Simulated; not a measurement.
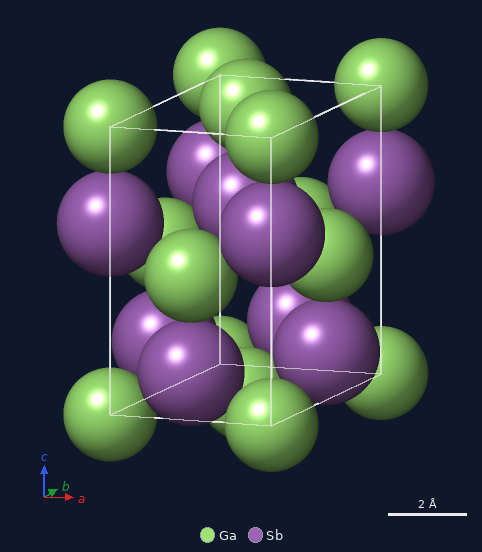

The crystal in a space-filling representation, seen slightly off an axis. The outline marks the conventional unit cell.

The formula is GaSb. Space group: Fmm2 (No. 42). Lattice: face-centred orthorhombic. The cell comprises 4 formula units: 4 Ga, 4 Sb. Ga is coordinated by three Sb in a trigonal planar arrangement at about 2.5 Å. Sb bonds to three Ga in a trigonal planar arrangement at about 2.5 Å.

The initial geometry was a structure listed in the Materials Project, with elements exchanged, so it need not be a known form of the compound. The geometry comes from a coarse first relaxation with DFT r2SCAN, scalar-relativistic, plane waves, PAW.

The r2SCAN cell relaxation behind this (2 atoms in its input) took 2.6 min on one thread (processor not recorded). The program was a development build.
